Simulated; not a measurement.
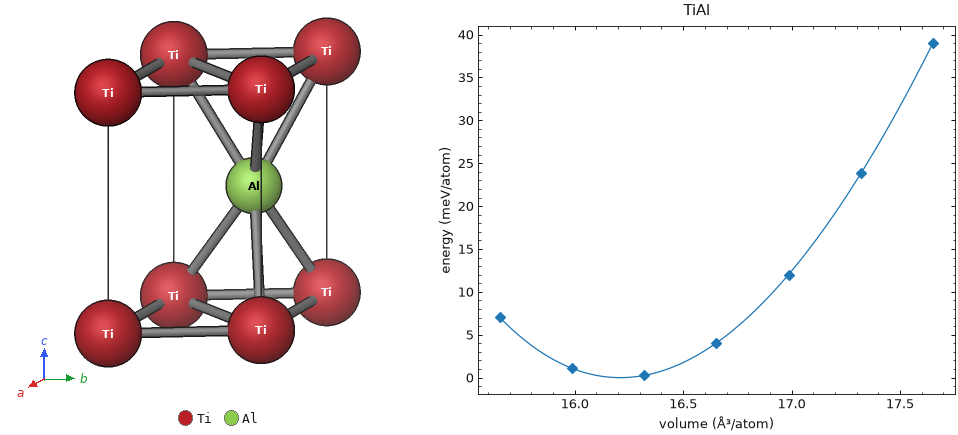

The picture above shows the energy against volume for TiAl, space group P-6m2 (No. 187). The conventional cell is drawn beside the plot.

The given structure:
```cif
data_structure
_symmetry_space_group_name_H-M 'P 1'
_symmetry_Int_Tables_number 1
_cell_length_a 2.8673
_cell_length_b 2.8673
_cell_length_c 4.6781
_cell_angle_alpha 90.000
_cell_angle_beta 90.000
_cell_angle_gamma 120.000
_cell_volume 33.31
loop_
_atom_site_label
_atom_site_type_symbol
_atom_site_fract_x
_atom_site_fract_y
_atom_site_fract_z
_atom_site_occupancy
Ti1 Ti 0.00000 0.00000 0.00000 1
Al1 Al 0.33333 0.66667 0.50000 1
```

How it was computed, with an electronic-structure code: all-electron LAPW DFT, no spin polarisation; energies at scaled volumes of the given cell, shape and fractions fixed, counted from the fit's minimum, third-order Birch-Murnaghan fit. Level: PBEsol.

- k mesh: 11×11×6
- occupations: Fermi–Dirac
- smearing width: 0.05 eV
- potentials: all electron LAPW, scalar relativistic
- program settings: basis error eV/atom 0.001

This calculation gives: equilibrium volume 16.21 Å³/atom and bulk modulus 112 GPa.

Now the level changes from PBEsol to LDA. What happens?

The equilibrium volume falls from 16.21 to 15.71 Å³/atom (−3.1 %) and the bulk modulus rises from 112 to 117 GPa (+4.5 %).

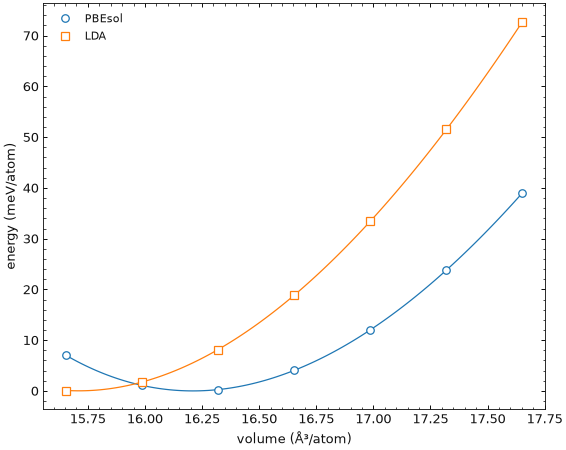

The two results together.

For PBEsol, limits of the calculation: shape and atomic fractions are frozen while scaling, which makes layered, chain and framework solids too stiff.

For LDA, limits of the calculation: the fit and the printed pressures don't fully agree, or the minimum lies near the end of the range; shape and atomic fractions are frozen while scaling, which makes layered, chain and framework solids too stiff.

V0 and the bulk modulus come from third-order Birch–Murnaghan fits.

Wall time of the runs with 2 atoms in the input: PBEsol equation of state, 1.8 min; LDA equation of state, 1.8 min. They ran on one thread of Intel Xeon at 2.7 GHz. This isn't a like-for-like benchmark. The hosts were shared, so the times are rough. The program was a development build.
